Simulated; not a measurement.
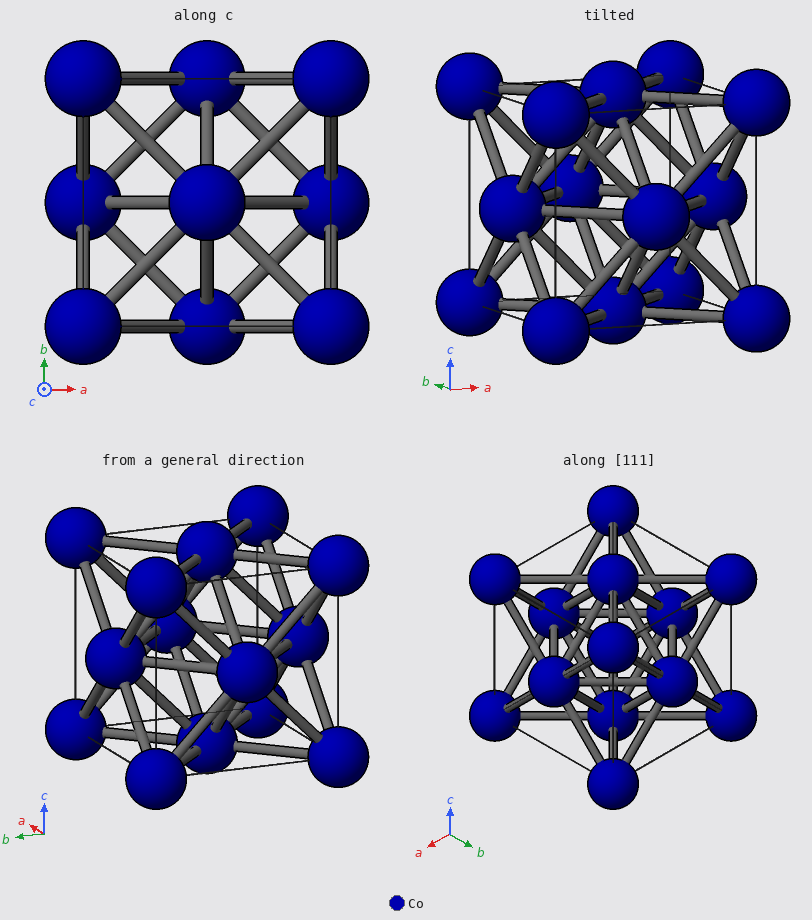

We look at a ball-and-stick model of the crystal along the c axis, slightly off an axis, from a general direction and along [111]. Thin lines show the conventional unit cell, with boundary atoms drawn in all their periodic places.

Bonds are drawn for Co–Co up to 2.78 Å (cut-off distances).

**How many atoms count towards one cell?**

4 (cobalt), counting shared atoms by their share.

**State the lattice type.**

Face-centred cubic.

**What is the Hermann-Mauguin symbol of the space group?**

Fm-3m (No. 225), with Co on 4a.

**Name the structure type.**

Face-centred cubic (Cu type).

**In how many dimensions do the bonds extend?**

The bonds build a three-dimensional framework.

It derives from a structure listed in the Materials Project. Earlier steps of the study may have refined or changed the cell and positions. The program was used for an electronic-structure calculation on it.

At this level of theory the cell isn't at rest (stretched, at -8 GPa), so its distances can differ from those at equilibrium, the more so the softer the solid.

The PBEsol single point behind this took 1.2 s (wall time) on one thread (processor not recorded). The program was a development build.
